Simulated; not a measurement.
## A series of single points on RuN

System: RuN (F-43m, 2 atoms in the cell).
Method: Kohn-Sham DFT of a periodic cell, HSE06, built-in PAW, no spin polarisation.

The 6 runs differ only in the geometry, by an even scaling of the cell at fixed fractional positions. The structure derives from a Materials Project entry.

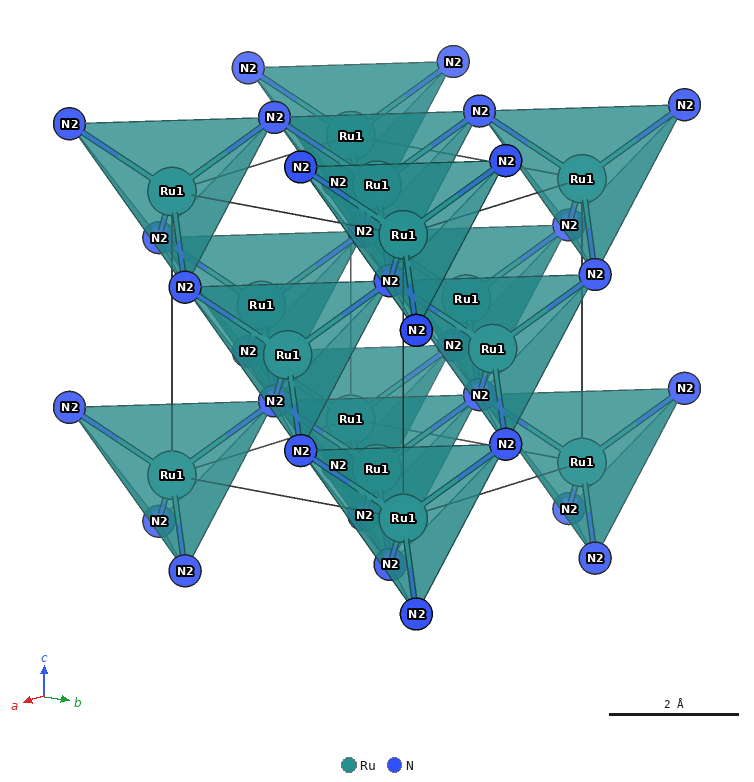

Figure 1. The structure of run 4 (polyhedral view of the cell 4 times as large as that of the calculation, set on its symmetry axes, seen at an oblique angle; polyhedra are completed across the faces of the cell; atoms are numbered from 1 in the order of the input).

### Input of run 4
```yaml
crystal:
  lattice:
    - [0.0, 2.282137, 2.282137]
    - [2.282137, 0.0, 2.282137]
    - [2.282137, 2.282137, 0.0]
  atoms:
    - { symbol: Ru, position: [0.0, 0.0, 0.0] }
    - { symbol: "N", position: [0.25, 0.25, 0.25] }
hamiltonian:
  xc: hse06
  pseudopotentials: { kind: paw }
kpoints:
  mp_grid: { grid: [6, 6, 6] }
scf:
  occupations: { method: fermi_dirac, width: 0.05 }
output:
  forces: true
  stress: true
  eigenvalues: true
```

Run 5 differs from it as follows:
```diff
-    - [0.0, 2.282137, 2.282137]
-    - [2.282137, 0.0, 2.282137]
-    - [2.282137, 2.282137, 0.0]
+    - [0.0, 2.2972509305, 2.2972509305]
+    - [2.2972509305, 0.0, 2.2972509305]
+    - [2.2972509305, 2.2972509305, 0.0]
```

### Results, with one run withheld

```csv
run,volume per atom (Å³),"free energy per atom, from the lowest run given (meV)",pressure (GPa)
1,11.173,1.97,4.53
2,11.410,0.00,−1.74
3,11.648,6.81,−7.27
4,11.886,21.29,−12.18
5,12.123,?,?
6,12.599,103.32,−23.99
```

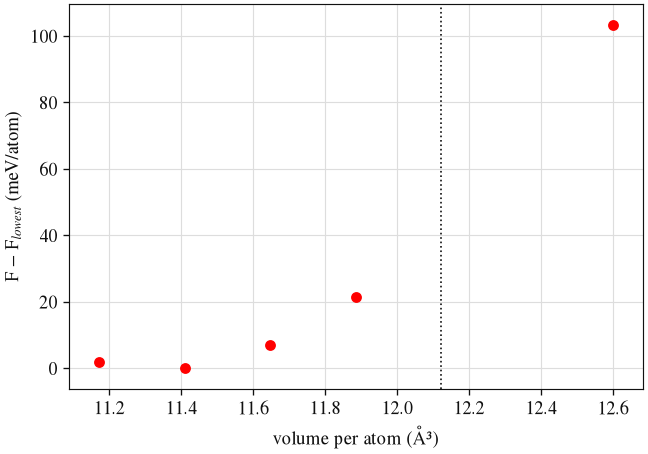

Figure 2. Free energy per atom of the runs given; the dotted line marks run 5.

Fit the runs given and predict run 5.

A cubic polynomial in V^(−2/3) (the Birch–Murnaghan form), fitted to the 5 runs given, misses them by at most 0.03 meV per atom. With x = V^(−2/3) − 0.19374 Å⁻², it reads F = 10.759 − 5075.2 x + 5.7632e+05 x² + 7.7859e+05 x³ (meV per atom). At run 5 it gives 42.65 meV per atom, and the run itself gives 42.66. The slope of the fit gives a pressure −dF/dV of −16.58 GPa there, and the run prints −16.55 GPa. The fit has its minimum at 11.341 Å³ per atom, where V d²F/dV² gives 289 GPa: the bulk modulus at this level, since symmetry fixes the shape and the positions.

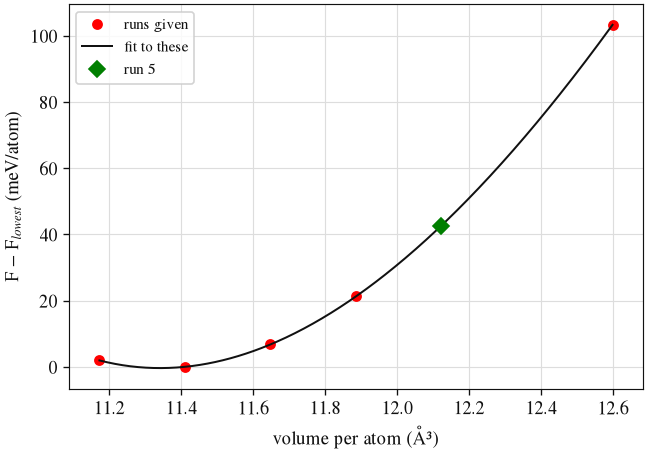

Figure 3. The fit and the withheld run.

### Output, shortened to warnings, some set-up lines, iterations and results (run 5)
```
Warning: output.stress: scf.convergence.dr2_threshold = 1e-7 eV (the SCF's general default) is looser than the 2e-10 eV advised for a printed stress (1e-10 eV for each atom of the cell: 2). What an SCF threshold leaves in a stress goes as its square root, and in the free energy as the threshold itself, and one threshold admits the most on a small cell: of the crystals measured, under no hybrid …
Warning: output.stress: scf.exx.energy_threshold = 1e-6 eV is looser than the 2e-8 eV advised for a stress under a hybrid functional (1e-8 eV for each atom of the cell: 2). Every SCF of the exchange loop can meet its threshold on dr2 while the loop round them stops early: no threshold on dr2 bounds what that leaves in the stress. Set scf.exx.energy_threshold to 2e-8 eV or tighter. The threshold …
Basis set: ecut = 420 eV, 459 PW (Γ), exchange–correlation on 48×48×48 points (8 copies of the dense FFT grid, shifted against one another)
Symmetry: 24 space group operations
k-points: 16 of 216 (time reversal used)
Initial density: superposition of atomic densities (neutral atoms: chi_scale 0, normalization atom), corrected by the library's trained network
[...]
SCF iter   1: F=—  HF=-6262.173838 eV  |F-HF|=—  |Δ(HF+E_count)|=         —  Δρ=7.20e-3  dr2=8.70e-3  ethr=1.77e-3  ⟨swp⟩=6.9  Hψ=994  notcnv=0
SCF iter   2: F=—  HF=-6262.174338 eV  |F-HF|=—  |Δ(HF+E_count)|=   5.01e-4  Δρ=3.44e-3  dr2=1.98e-3  ethr=4.14e-5  ⟨swp⟩=3.4  Hψ=512  notcnv=0  defer=5
SCF iter   3: F=—  HF=-6262.174768 eV  |F-HF|=—  |Δ(HF+E_count)|=   4.29e-4  Δρ=2.45e-4  dr2=8.89e-6  ethr=4.32e-8  ⟨swp⟩=3.7  Hψ=1092  notcnv=0
SCF iter   4: F=—  HF=-6262.174777 eV  |F-HF|=—  |Δ(HF+E_count)|=   9.14e-6  Δρ=5.11e-5  dr2=5.04e-7  ethr=4.24e-8  ⟨swp⟩=3.0  Hψ=480  notcnv=0
SCF iter   5: F=—  HF=-6262.174777 eV  |F-HF|=—  |Δ(HF+E_count)|=   1.48e-7  Δρ=1.11e-5  dr2=2.04e-8  ethr=2.40e-9  ⟨swp⟩=3.0  Hψ=529  notcnv=0
[... 15 lines ...]
SCF iter   6: F=-6263.569626 eV  HF=-6263.569626 eV  |F-HF|=3.35e-10  |Δ(HF+E_count)|=   3.77e-9  Δρ=1.46e-6  dr2=4.48e-10  ethr=6.12e-11  ⟨swp⟩=2.2  Hψ=416  notcnv=0
SCF 3 converged in 6 iterations: F = -6263.569626 eV  dr2 = 4.48e-10
SCF iter   1: F=—  HF=-6263.569626 eV  |F-HF|=—  |Δ(HF+E_count)|=         —  Δρ=1.87e-5  dr2=2.78e-8  ethr=3.55e-9  ⟨swp⟩=3.4  Hψ=503  notcnv=0
SCF iter   2: F=-6263.569626 eV  HF=-6263.569626 eV  |F-HF|=4.64e-9  |Δ(HF+E_count)|=   2.28e-8  Δρ=1.43e-5  dr2=9.94e-9  ethr=8.49e-11  ⟨swp⟩=3.0  Hψ=490  notcnv=0
SCF 4 converged in 2 iterations: F = -6263.569626 eV  dr2 = 9.94e-9
  Residual-converged pass: ⟨swp⟩=2.9  Hψ=433  notcnv=0  max |occ|·‖R‖ = 2.4e-6 eV (tolerance 2.4e-6 eV)  dr2=9.98e-9  dr2_onsite=8.25e-10  max |Δocc| = 3.8e-12
hybrid outer 3: dexx = +4.058e-8 eV, tail = 2.17e-8 eV, Δε = 4.29e-4 eV (about 1.67e-4 eV left of the loop's levels), ΔF = 1.85e-17 eV/Å (tail 1.06e-3)
hybrid SCF converged: 3 outer / 15 inner (+6 warm-up), last move |dexx| = 4.06e-8 eV, tail = 2.17e-8 eV
Stability not checked: this state was not tested for a lower state beside it, because the functional holds exact exchange (a hybrid, or Hartree-Fock), whose exchange loop this test does not read (fock_operator; see scf.lower_state_search)
Free energy (F): -6263.569626 eV
Frozen-core exchange: fock
Harris-Foulkes:  -6263.569626 eV  (|F-HF|=4.64e-9)
Internal energy: -6263.555112 eV  (E = F + TS)
E sigma→0 (E₀):  -6263.562369 eV
Entropy (-TS):   -0.014515 eV (-7.257 meV/atom)
Fermi energy:    15.514469 eV
--- Per-component energies (eV) ---
  E_band       = -193.804808
  E_kinetic    = 641.337179
  E_local      = -1842.910517  (includes V_loc(G=0)·N_el)
  E_nonlocal   = 388.200705
  E_hartree    = 607.844037
  E_xc         = -199.134933
  E_vxc        = -248.399965  (∫ρ·V_xc dr)
  E_exx        = -67.750838  (= α·E_x^exact, valence–valence)
  E_paw        = -3570.654713  (= ΣΔE_a)
  E_vpaw       = -212.217097  (= ΣTr[D̂ρ^β])
  E_aug_tail   = -0.000076  (compensation charges beyond the density's cutoff)
  E_ewald      = -2219.973433
  E_core_change = -0.512523  (= ΣΔE_core)
  E_smearing   = -0.014515  (= −TS)
  E_closure    = 0.000000  (closes the sum)
  Σ components = -6263.569626   (vs F -6263.569626, Δ=0.00e0)
--- Forces (eV/Å), atoms counted from 1 ---
  atom   1  Ru    -0.00000000     0.00000000    -0.00000000
  atom   2  N      0.00000000     0.00000000     0.00000000
  max |Σ_I F_I| component: 1.28e-16 eV/Å
--- Stress (GPa, compression-positive) ---
      -16.554293       0.000000       0.000000
        0.000000     -16.554293      -0.000000
        0.000000      -0.000000     -16.554293
  P = ⅓ Tr σ = -16.5543 GPa (-165.543 kbar)
```

Warnings of the run: the exchange loop's threshold is looser than advised for the stress; the SCF threshold is looser than advised for the printed stress. The cell holds an odd number of electrons but the run has no spin polarisation.

Run times: 6 timed runs behind this (HSE06 single point; inputs of 2 atoms) took 9.7 to 12 s of wall time each (median 11 s), on one NVIDIA H100 GPU, with 2 threads of AMD EPYC 7R13 (Zen 3). The hosts were shared with other jobs. The program was a development build.
